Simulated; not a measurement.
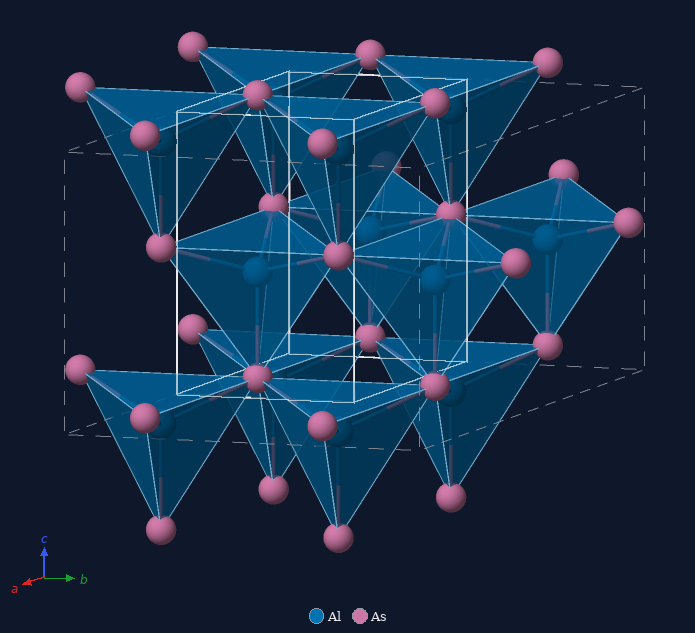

The image is a polyhedral drawing of a crystal, viewed from a general direction. A block of 2×2×1 cells is shown, with one conventional unit cell in solid outline. Some atoms of the next cells are drawn as well. Cell: a = 4.042 Å, b = 4.042 Å, c = 6.641 Å, α = 90.00°, β = 90.00°, γ = 120.00°.

This is AlAs. Space group: P6_3mc (No. 186). Lattice: primitive hexagonal. In terms of structure types, this is wurtzite. Content of the cell: 2 Al, 2 As (Z = 2). The polyhedra are AlAs4 tetrahedra; they share corners. About every Al there are four As in a tetrahedral arrangement at about 2.5 Å. Each As atom has four Al in a tetrahedral arrangement at about 2.5 Å around it. The bonds build a three-dimensional framework.

It goes back to a structure listed in the Materials Project. Earlier steps of the study, as a rule a relaxation of our own, may have changed the cell and positions, so they can lie some per cent off the listed ones. It went into a calculation with the program.

Time and hardware: a run of the PBE single point behind this (48 atoms in its input) took 60 s (wall time) on 4 threads of Arm Neoverse N1, with a peak memory of 2.8 GiB. The host was shared with other jobs. The program was a development build.
